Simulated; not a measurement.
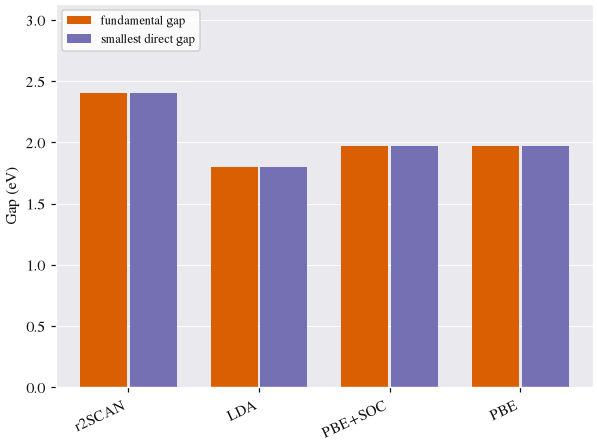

Gaps of TaAlO₄, space group Cmmm, 6 atoms in the cell, at several levels of theory on one cell (plane waves and PAW; edges over the mesh and the special points).

Q: How does the gap depend on the level, and does its kind change?

A: In rising order: LDA 1.80 eV, PBE 1.97 eV, PBE+SOC 1.97 eV and r2SCAN 2.41 eV. It is direct at every level.

Time and hardware: 4 timed runs behind this (inputs of 6 atoms) took 1.9 to 13 s of wall time each, on 4 threads of Arm Neoverse V2. The hosts were shared with other jobs. The program was a development build.
